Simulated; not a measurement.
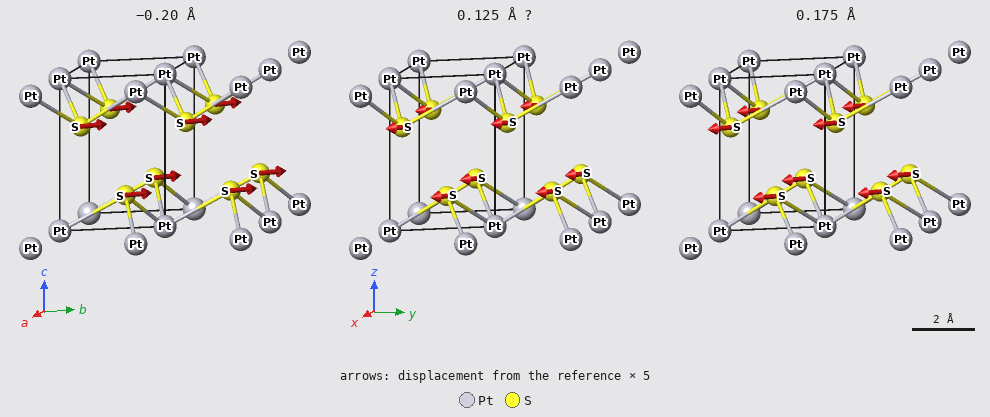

A scan of crystalline PtS2 (P-3m1): the whole S sublattice is shifted rigidly, along Cartesian [1 -1 0], all else fixed. The picture is a ball-and-stick view of the cell of the calculation, repeated 2 × 2 × 1 with one cell outlined, seen slightly off an axis. Red arrows: displacements from the reference.

Theory: DFT PBE, scalar-relativistic, plane waves, PAW. Settings: plane-wave cutoff 420 eV; k-point mesh 12 × 12 × 8; occupations gaussian; smearing width 0.05 eV; no spin polarisation. Energies (free energies at the smearing named) are counted from the cell as listed in its source, which wasn't relaxed.

| displacement (Å) | energy change (meV/cell) |
| --- | --- |
| −0.200 | 326 |
| −0.100 | 81 |
| 0.000 | 0 |
| 0.050 | 20 |
| 0.125 | ? |
| 0.150 | 183 |
| 0.175 | 249 |

> One row is withheld. What is its energy?

A straight line between the two neighbours gives 142 meV/cell. A cubic through the four nearest rows (0.000, 0.050, 0.150, 0.175) gives, with Lagrange weights, (−0.0714)(0) + (0.2500)(20) + (1.2500)(183) + (−0.4286)(249) = 127 meV/cell. The calculation gives 127 meV/cell, so the cubic is right to the digits shown and the straight line 15 meV/cell too high, as the curve bends upwards here.

The whole profile:

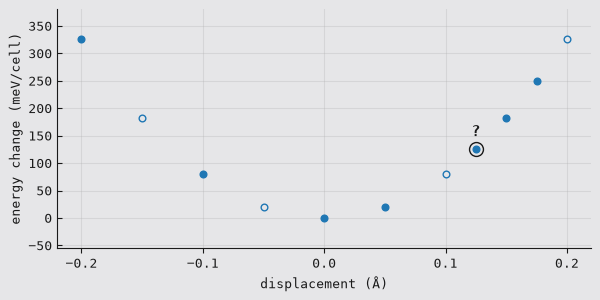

Limits of the set-up: without a dispersion correction the spacing of layers or molecules that only dispersion holds together is unreliable.

Time and hardware: 7 of the runs behind this (PBE single point; inputs of 3 atoms) needed 4.3 to 44 s of wall time each (median 40 s), on one thread of AMD EPYC 7R43 (Zen 3) or Intel Xeon 6975P-C (Granite Rapids). Launch command: `dft run input.yaml --threads 1 --pin off --max-ram 2560MiB --backend cpu --events-out ev --progress --plain --runs-dir out`. The hosts were shared, so the times are rough. The program was a development build.
